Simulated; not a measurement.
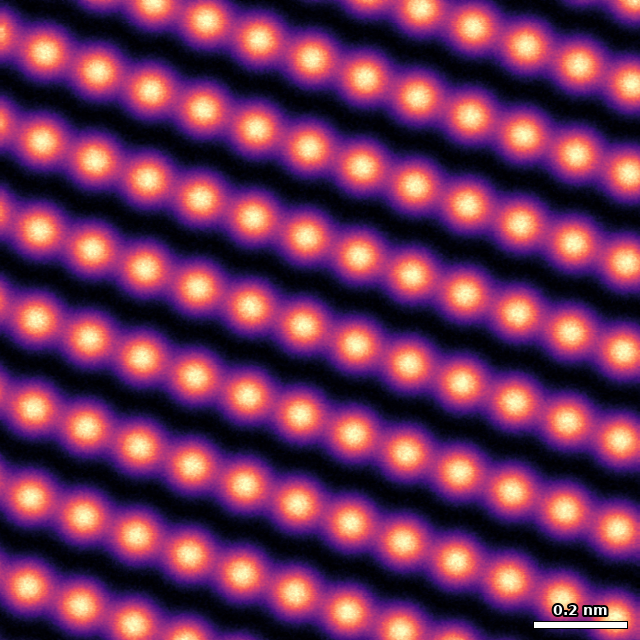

Z-contrast image of ZrS (Fm-3m, No. 225). Simulated incoherent Z contrast: every atom adds Z^1.7 spread by a probe of 0.88 Å full width; channelling and multiple scattering are left out. The probe carries 25 % of its weight in a tail 2.5 times as wide. Shot noise and a slight drift were added. Atomic positions: the geometry relaxed with the program, DFT, PAW plane waves, r2scan.

Space group Fm-3m (No. 225). a = 5.227 Å, b = 5.227 Å, c = 5.227 Å, α = 90.00°, β = 90.00°, γ = 90.00°
| atom | site | symmetry | x | y | z |
| --- | --- | --- | --- | --- | --- |
| Zr | 4a | m-3m | 0.0000 | 0.0000 | 0.0000 |
| S | 4b | m-3m | 0.5000 | 0.0000 | 0.0000 |

Along which zone axis is the crystal seen: [111], [221], [001] or [211]? (Directions equivalent by symmetry count as one.)

[221]. The projected cells are 2.13 × 2.13 Å, 120° for [111]; 1.23 × 1.95 Å, 108° for [221]; 2.61 × 2.61 Å, 90° for [001]; 1.85 × 3.02 Å, 90° for [211], and the image repeats as the [221] one does.

The run behind this (2 atoms in its input) needed 20 s of wall time on 2 threads of Arm Neoverse V1. Launch command: `dft run input.yaml --threads 2 --pin off --max-ram 3584MiB --backend cpu --events-out ev --progress --plain --runs-dir out`. The host was shared, and the program was a development build.
